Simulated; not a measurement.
**A series of single points on Si**

System: Si (C2/c, 2 atoms in the cell).
Method: DFT PBE+D3(BJ), scalar-relativistic, plane waves, PAW, no spin polarisation.

The 7 runs differ only in the geometry, by a strain of the cell at fixed fractional positions. Against run 4, the strain is εxx = −0.02 η, εxz = η and εzz = −0.02 η. The structure derives from a Materials Project entry.

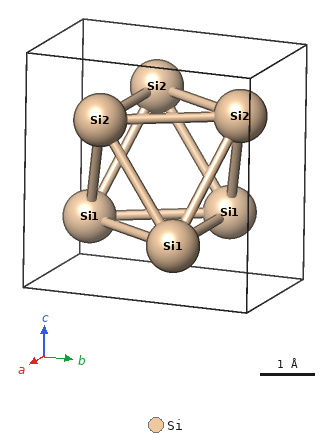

Figure 1. The structure of run 4 (ball-and-stick view of the cell 2 times as large as that of the calculation, set on its symmetry axes, seen slightly off an axis; atoms are numbered from 1 in the order of the input).

### Input of run 4
```yaml
crystal:
  lattice:
    - [2.636997338, 0.0, 0.0494437001]
    - [-1.318498669, 2.2837066844, -0.02472185]
    - [0.0845435904, 0.0, 4.5089914857]
  atoms:
    - { symbol: Si, position: [0.3333333333, 0.6666666667, 0.25] }
    - { symbol: Si, position: [0.6666666667, 0.3333333333, 0.75] }
basis:
  ecutwfc: 420
kpoints:
  mp_grid: { grid: [24, 24, 14] }
hamiltonian:
  xc: pbe
  dispersion: d3bj
scf:
  occupations: { method: gaussian, width: 0.15 }
output:
  forces: true
  stress: true
  eigenvalues: true
```

Command:
```bash
dft run input.yaml --threads 1 --pin off --max-ram 2560MiB --backend cpu --events-out ev --progress --plain --runs-dir out
```

Lattice vectors (Å) and fractional positions of run 4:
```
   2.636997    0.000000    0.049444
  -1.318499    2.283707   -0.024722
   0.084544    0.000000    4.508991
Si  0.333333  0.666667  0.250000
Si  0.666667  0.333333  0.750000
```

Run 2 differs from it as follows:
```diff
-    - [2.636997338, 0.0, 0.0494437001]
-    - [-1.318498669, 2.2837066844, -0.02472185]
-    - [0.0845435904, 0.0, 4.5089914857]
+    - [2.636997338, 0.0, -0.0659249334]
+    - [-1.318498669, 2.2837066844, 0.0329624667]
+    - [-0.1127247871, 0.0, 4.5089914857]
```

### Results, with one run withheld

| run | strain parameter η (%) | free energy per atom, from the lowest run given (meV) | pressure (GPa) |
| --- | --- | --- | --- |
| 1 | −6.8774 | 9.51 | 0.80 |
| 2 | −4.3765 | ? | ? |
| 3 | −0.6252 | 0.00 | −0.02 |
| 4 | 0.0000 | 0.88 | 0.07 |
| 5 | 1.2504 | 3.63 | 0.31 |
| 6 | 1.8757 | 5.42 | 0.45 |
| 7 | 2.5009 | 7.39 | 0.62 |

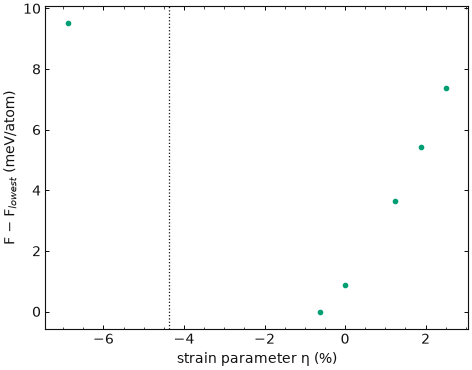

Figure 2. Free energy per atom of the runs given; the dotted line marks run 2.

What should run 2 give?

A cubic polynomial in the coordinate, fitted to the 6 runs given, misses them by at most 0.03 meV per atom. With x = η + 0.3126, it reads F = 0.40819 + 1.492 x + 0.37904 x² − 0.0090523 x³ (meV per atom). At run 2 it gives 1.21 meV per atom, and the run itself gives 2.10. The fit has its minimum at η = −2.1586 %.

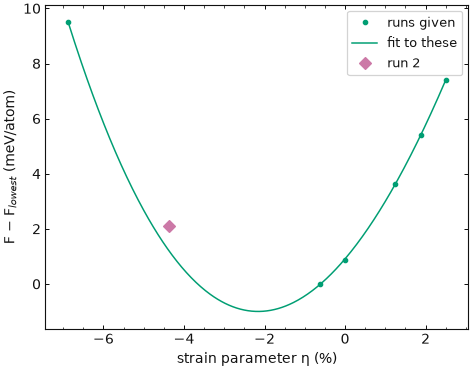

Figure 3. The fit and the withheld run.

### Output, shortened to warnings, some set-up lines, iterations and results (run 2)
```
Basis set: ecut = 420 eV, 543 PW (Γ), exchange–correlation on 36×36×64 points (8 copies of the dense FFT grid, shifted against one another)
Symmetry: 4 space group operations
k-points: 2114 of 8064
Initial density: superposition of atomic densities (neutral atoms: chi_scale 0, normalization atom), corrected by the library's trained network
[...]
SCF iter   1: F=—  HF=-1271.502481 eV  |F-HF|=—  |Δ(HF+E_count)|=         —  Δρ=3.20e-3  dr2=1.53e-3  ethr=1.77e-3  ⟨swp⟩=5.0  Hψ=125215  notcnv=0
SCF iter   2: F=—  HF=-1271.502755 eV  |F-HF|=—  |Δ(HF+E_count)|=   2.73e-4  Δρ=1.95e-3  dr2=5.84e-4  ethr=1.91e-5  ⟨swp⟩=1.2  Hψ=34614  notcnv=0
SCF iter   3: F=—  HF=-1271.502858 eV  |F-HF|=—  |Δ(HF+E_count)|=   1.03e-4  Δρ=6.81e-5  dr2=3.86e-7  ethr=7.30e-6  ⟨swp⟩=2.0  Hψ=24459  notcnv=0
SCF iter   4: F=—  HF=-1271.502857 eV  |F-HF|=—  |Δ(HF+E_count)|=   1.59e-6  Δρ=1.47e-5  dr2=9.32e-9  ethr=4.83e-9  ⟨swp⟩=2.5  Hψ=25378  notcnv=0
SCF iter   5: F=-1271.502857 eV  HF=-1271.502857 eV  |F-HF|=5.34e-11  |Δ(HF+E_count)|=   3.49e-8  Δρ=9.55e-7  dr2=1.42e-10  ethr=1.16e-10  ⟨swp⟩=2.0  Hψ=24742  notcnv=0
SCF iter   6: F=-1271.502857 eV  HF=-1271.502857 eV  |F-HF|=6.82e-13  |Δ(HF+E_count)|=  6.53e-11  Δρ=5.60e-8  dr2=3.58e-13  ethr=1.78e-12  ⟨swp⟩=1.8  Hψ=58056  notcnv=0
SCF 1 converged in 6 iterations: F = -1271.502857 eV  dr2 = 3.58e-13
SCF converged after 6 iterations
Free energy (F): -1271.502857 eV
Harris-Foulkes:  -1271.502857 eV  (|F-HF|=6.82e-13)
Internal energy: -1271.494541 eV  (E = F + TS)
E sigma→0 (E₀):  -1271.498699 eV
Entropy (-TS):   -0.008316 eV (-4.158 meV/atom)
Fermi energy:    11.640000 eV
--- Per-component energies (eV) ---
  E_band       = 45.500506
  E_kinetic    = 84.826117
  E_local      = 9.677040  (includes V_loc(G=0)·N_el)
  E_nonlocal   = 50.740335
  E_hartree    = 0.701838
  E_xc         = -113.164137
  E_vxc        = -97.184185  (∫ρ·V_xc dr)
  E_paw        = -1024.473725  (= ΣΔE_a)
  E_vpaw       = -3.962488  (= ΣTr[D̂ρ^β])
  E_aug_tail   = 0.000013  (compensation charges beyond the density's cutoff)
  E_ewald      = -278.885766
  E_disp       = -0.916255  (pairwise vdW)
  E_smearing   = -0.008316  (= −TS)
  E_closure    = 0.000000  (closes the sum)
  Σ components = -1271.502857   (vs F -1271.502857, Δ=0.00e0)
--- Forces (eV/Å), atoms counted from 1 ---
  atom   1  Si    -0.00000000    -0.01298461    -0.00000000
  atom   2  Si     0.00000000     0.01298461     0.00000000
  max |Σ_I F_I| component: 1.73e-18 eV/Å
--- Stress (GPa, compression-positive) ---
        0.311231      -0.000000       1.297038
       -0.000000       0.142705      -0.000000
        1.297038      -0.000000       0.072908
  P = ⅓ Tr σ = 0.1756 GPa (1.756 kbar)
```

Run times: 7 timed runs behind this (PBE+D3(BJ) single point; inputs of 2 atoms) took 21 to 23 s of wall time each (median 21 s), on one thread of Intel Xeon at 2.7 GHz. The hosts were shared, and the program was a development build.
